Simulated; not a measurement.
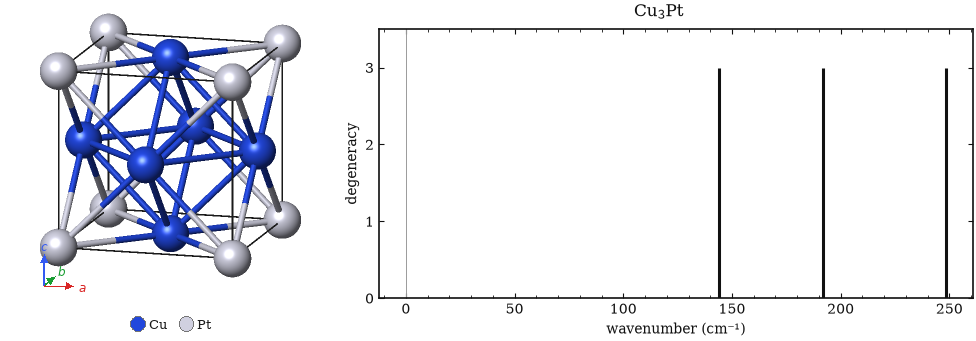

The picture above shows the zone-centre optical phonon frequencies (the three acoustic modes are left out) for Cu₃Pt, space group Pm-3m (No. 221). The conventional cell is drawn beside the plot.

Structure:
```
Cu Pt
1.0
     3.62950    0.00000    0.00000
     0.00000    3.62950    0.00000
     0.00000    0.00000    3.62950
Cu Pt
3 1
Direct
  0.00000 0.50000 0.50000
  0.50000 0.00000 0.50000
  0.50000 0.50000 0.00000
  0.00000 0.00000 0.00000
```

Computed with an electronic-structure code: harmonic phonon frequencies at the zone centre with atoms at rest in the given cell, without the long-range term of polar modes, the three translations left out, imaginary frequencies are negative; plane waves with PAW datasets, Γ-centred k mesh. Level: LDA, no spin polarisation.

```csv
setting,value
wave cutoff,420 eV
k mesh,12×12×12
occupations,Fermi–Dirac
smearing width,0.15 eV
pressure,0 GPa
phonon method,linear response
```

> Is the structure dynamically stable by these modes?

No frequency is imaginary, so the structure is stable to these displacements (zone-boundary modes weren't tested here).

> What is the highest frequency?

The highest mode lies at 248.3 cm⁻¹.

> List the optical modes with their degeneracies.

144.2 (×3), 192.0 (×3), 248.3 (×3) cm⁻¹.

Keep in mind: metal sensitive to the k mesh.

Run time: a run of the LDA phonon calculation behind this took 6.3 min on one thread of Arm Neoverse V2, with a peak memory of 2.2 GiB. Command: `dft run input.yaml --threads 1 --pin off --max-ram 3072MiB --backend cpu --events-out ev --progress --plain --runs-dir out`. The host was shared, so the time is rough. The program was a development build.
